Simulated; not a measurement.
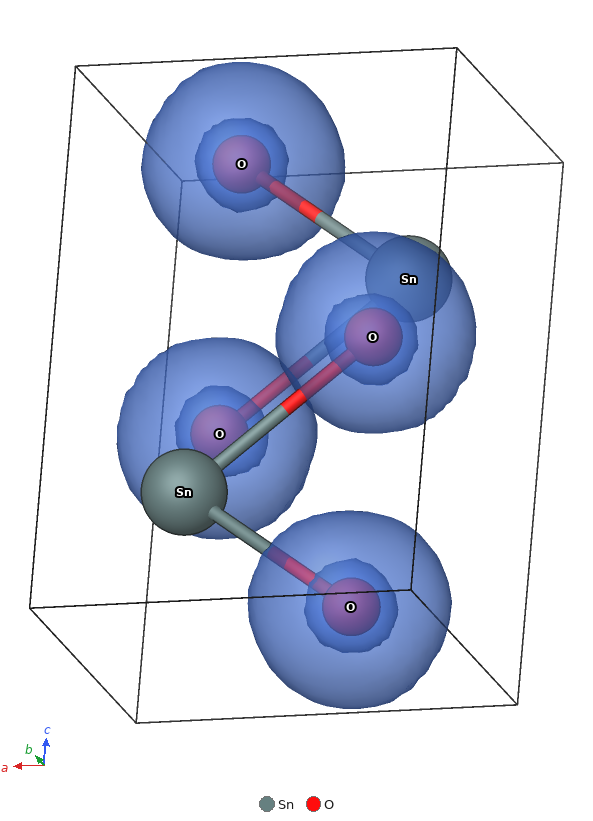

SnO2. Isosurface of the electron localisation function at 0.7 (blue), seen at an oblique angle. Only the valence region is drawn (cores and ρ < 0.01 e/Å³ removed). Sticks mark near contacts.

Space group P-1; a point of a scan over the structure, not its minimum; a cell that goes back to a database of computed crystals (as listed there, or changed since), not necessarily the ambient phase; not relaxed (largest force 1.9 eV/Å); PAW files of the earlier set (soft_1).

Computed with DFT LDA+D3(BJ), scalar-relativistic, plane waves, PAW.

In a PAW calculation such maps are meaningful between the atoms, not at the nuclei.

### Where are the electrons localised?

The surface consists of four regions wrapped around O (the valence shell of each), counted in one cell of 6 atoms. Regions shared between cells count once. Profiles from the grid: Sn–O (2.01 Å): the ELF peaks at about 0.80 in the valence shell of O, 0.6 Å from its nucleus, and is about 0.30 at the midpoint; no localised pair shows between them. Sn–O (2.09 Å): the ELF peaks at about 0.80 in the valence shell of O, 0.6 Å from its nucleus, and is about 0.30 at the midpoint; no shared electron pair shows on this line.

### Does the calculation give a band gap?

It is gapped, with a Kohn–Sham gap of 1.1 eV at the computed k-points, an upper bound to the gap of this method.

Time and hardware: the LDA+D3(BJ) single point behind this (6 atoms in its input) took 40 s (wall time) on 2 threads of Arm Neoverse N1, with a peak memory of 0.61 GiB. The command was `dft run input.yaml --threads 2 --pin off --max-ram 4096MiB --backend cpu --events-out ev --progress --plain --runs-dir out`. The host was shared, so the time is rough. The program was a development build.
